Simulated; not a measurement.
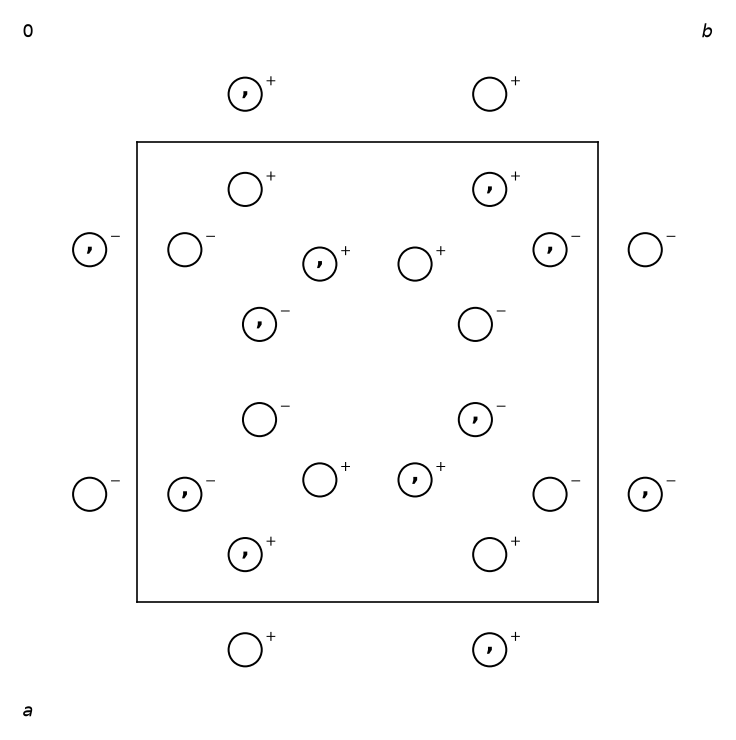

General positions of a space group, projected down c, computed from the operations of a computed or model structure of composition ZrGeSe.

A circle is a general position, a comma marks the mirror image, + and − with a fraction give the height (along the projection axis: ½+ is ½ plus the coordinate, − is its negative), and a split circle stands for two positions above each other.

Question: Which space group is it?

Answer: P4/nmm, No. 129, origin choice 1; primitive tetragonal, point group 4/mmm, 16 general positions a cell.

Question: Write the general positions (in any order).

Answer: x, y, z
−y+1/2, x+1/2, z
−x, −y, z
y+1/2, −x+1/2, z
x+1/2, −y+1/2, −z
−y, −x, −z
−x+1/2, y+1/2, −z
y, x, −z
−x+1/2, −y+1/2, −z
y, −x, −z
x+1/2, y+1/2, −z
−y, x, −z
−x, y, z
y+1/2, x+1/2, z
x, −y, z
−y+1/2, −x+1/2, z

Timing: the PBE+D3(BJ) cell relaxation behind this (6 atoms in its input) needed 3.9 min on one thread of Arm Neoverse V1, with a peak memory of 0.65 GiB. The host was shared with other jobs. The program was a development build.
